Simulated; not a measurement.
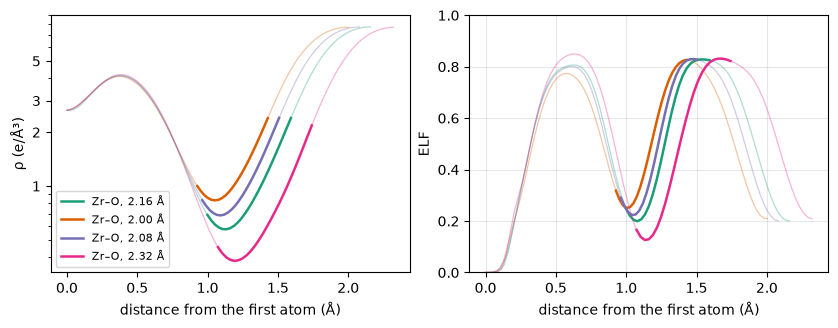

Figure. ZrO2. Valence electron density and ELF along straight lines between neighbouring atoms. Thin, pale parts lie inside the atomic spheres.

Space group Pca2₁.

Level of theory: Kohn-Sham DFT of a periodic cell, RPBE with D3(BJ), built-in PAW.

Core electrons are frozen (PAW), and the valence fields are smoothed inside the atomic spheres.

**Compare the contacts.**

Zr–O (2.16 Å): ρ at the midpoint is about 0.59 e/Å³; the ELF peaks at about 0.85 in the valence shell of O, 0.6 Å from its nucleus, and drops to about 0.20 between the two atoms; no shared electron pair shows on this line.
Zr–O (2.00 Å): ρ at the midpoint is about 0.86 e/Å³; the ELF peaks at about 0.85 in the valence shell of O, 0.6 Å from its nucleus, and drops to about 0.25 between the two atoms: no shared electron pair shows on this line.
Zr–O (2.08 Å): the density is about 0.71 e/Å³ at the midpoint; the ELF peaks at about 0.85 in the valence shell of O, 0.6 Å from its nucleus, and drops to about 0.20 between the two atoms (no localised pair shows between them).
Zr–O (2.32 Å): the density is about 0.39 e/Å³ at the midpoint; the ELF peaks at about 0.85 in the valence shell of O, 0.7 Å from its nucleus, and drops to about 0.15 between the two atoms: no shared electron pair shows on this line.

The RPBE+D3(BJ) cell relaxation behind this (12 atoms in its input) took 93 s of wall time on 4 threads of Arm Neoverse V1, with a peak memory of 0.57 GiB. The command was `dft run input.yaml --threads 4 --pin off --max-ram 11264MiB --backend cpu --events-out ev --progress --plain --runs-dir out`. The host was shared, and the program was a development build.
